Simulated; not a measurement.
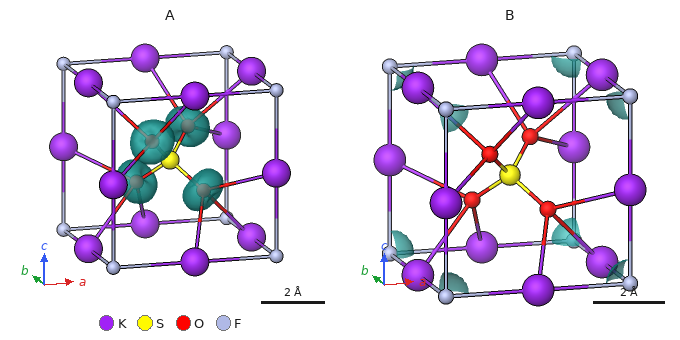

K3SO4F: densities of the states in two energy windows, as isosurfaces (each at a level of its own) in the conventional cell.

Space group P-43m. The cell comes from a database of computed structures, not from a measurement.

These are results of DFT PBEsol, scalar-relativistic, plane waves, PAW, not measurements.

Core electrons are frozen (PAW), so the fields are smoothed inside the atomic spheres.

**The windows, about the valence-band maximum, are −1.41 to −1.01 eV and −0.6 to 0.0 eV. Which panel shows which?**

Panel A: −0.6 to 0.0 eV, the top of the valence band, mainly O 2p (over 95 %).
Panel B: −1.41 to −1.01 eV, a separate group of bands, mainly F 2p (95 %).
The characters are Löwdin shares on a minimal set of atomic orbitals.

Cost: of two timed runs behind this (inputs of 9 atoms), the shorter needed 25 s of wall time and the longer 2.2 min, on 2 threads of Intel Xeon at 2.5 GHz (Skylake/Cascade Lake). The hosts were shared with other jobs. The program was a development build.
